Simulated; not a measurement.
## NaTl (Fd-3m): the states at the Fermi level

```
Na Tl
1.0
     0.00000    3.73100    3.73100
     3.73100    0.00000    3.73100
     3.73100    3.73100    0.00000
Na Tl
2 2
Direct
  0.25000 0.25000 0.25000
  0.00000 0.00000 0.00000
  0.50000 0.50000 0.50000
  0.75000 0.75000 0.75000
```

Computed with DFT PBE, scalar-relativistic, plane waves, PAW; levels and slopes on a dense k mesh at the converged density. No spin polarisation. k mesh for the levels: 28×28×28. Cell and positions as given, without relaxation.

## 1. The sheets

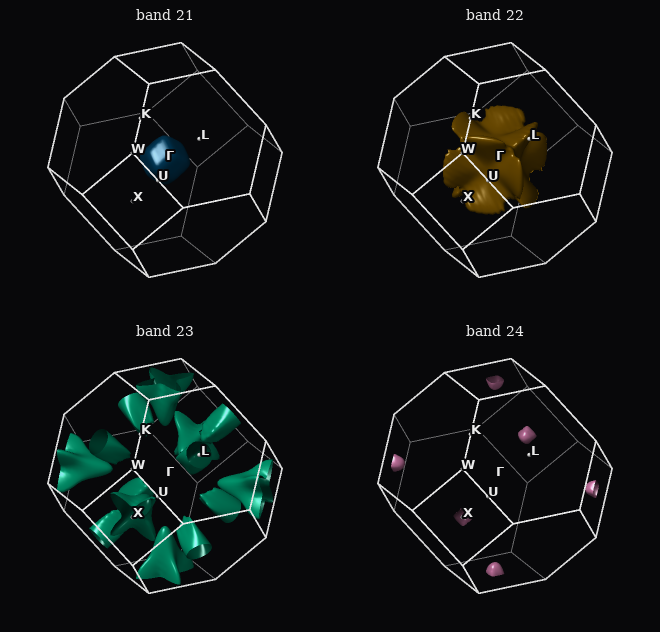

Fermi surface of this crystal. Each panel holds one band. The brighter face of a sheet looks towards empty states.

Q: What does each sheet look like, and where are the electron and hole pockets?

A: Four bands cross the Fermi level; this is a three-dimensional metal.

Band 21: one hole pocket centred at Γ (1.0 % of the zone).
Band 22: one hole pocket centred at Γ (6.0 % of the zone).
Band 23: three electron pockets centred at X (each 1.4 % of the zone) and four electron pockets centred at L (each 0.67 % of the zone).
Band 24: three electron pockets centred at X (each 0.07 % of the zone).
A pocket cut by a face of the zone is counted once with the part on the opposite face.
The shape of the surface of band 24 changes its kind within 0.05 eV of this level, so small parts may appear, vanish, join or separate.

## 2. Speeds

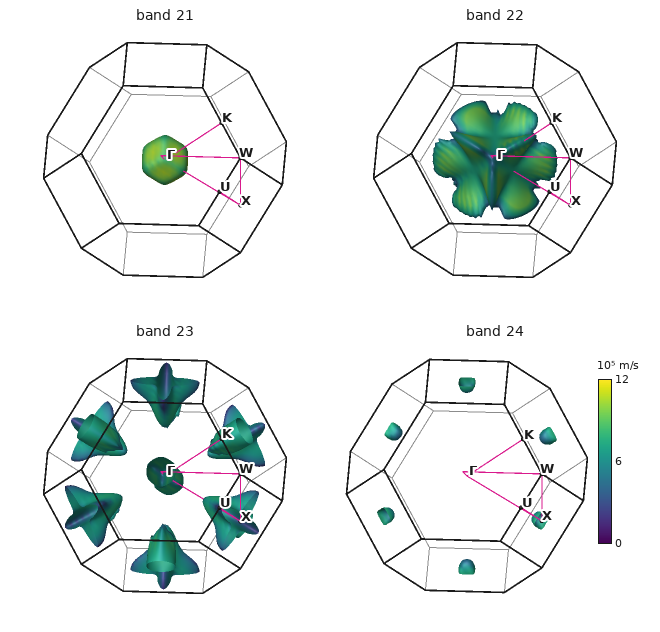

Fermi surface of this crystal, coloured by the Fermi speed.

Q: Give the range and mean of the Fermi speed for each band.

A: Band 21: 8.7 to 10 × 10⁵ m/s over most of the sheet, 9.4 × 10⁵ m/s on average over states. Band 22: 4.3 to 9.5 × 10⁵ m/s over most of the sheet, 7.2 × 10⁵ m/s on average over states. Band 23: 3.8 to 8.0 × 10⁵ m/s over most of the sheet, 6.1 × 10⁵ m/s on average over states. Band 24: 4.8 to 7.8 × 10⁵ m/s over most of the sheet, 6.4 × 10⁵ m/s on average over states.

Q: Which of these bands adds most to the density of states at the Fermi level?

A: Band 23, with 0.79 of 1.3 states/eV per cell.

## 3. Cuts and bands

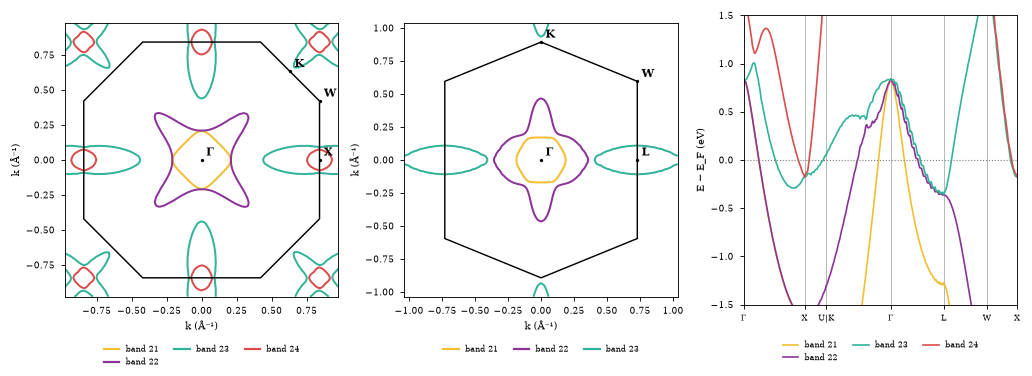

This crystal: cuts through the Fermi surface in the plane through Γ, X and W and the plane through Γ, L and W, and the bands that cross the Fermi level.

Q: For each band, read its level at the labelled points (eV from the Fermi level).

A:
| band | Γ | X | L | W |
| --- | --- | --- | --- | --- |
| band 21 | +0.84 | below | −1.28 | below |
| band 22 | +0.84 | below | −0.36 | below |
| band 23 | +0.84 | −0.17 | −0.36 | above |
| band 24 | above | −0.17 | above | above |

Negative values are filled states; "above" and "below" lie outside the plotted window.

Spin-orbit coupling is left out; with Tl it can split, shift or remove sheets. Necks and pockets thinner than about two mesh steps aren't resolved, so separate pockets may in truth be joined.

Time for the whole run: 77 s on 1 thread of Arm Neoverse V1 (shared host), peak memory 0.98 GiB.
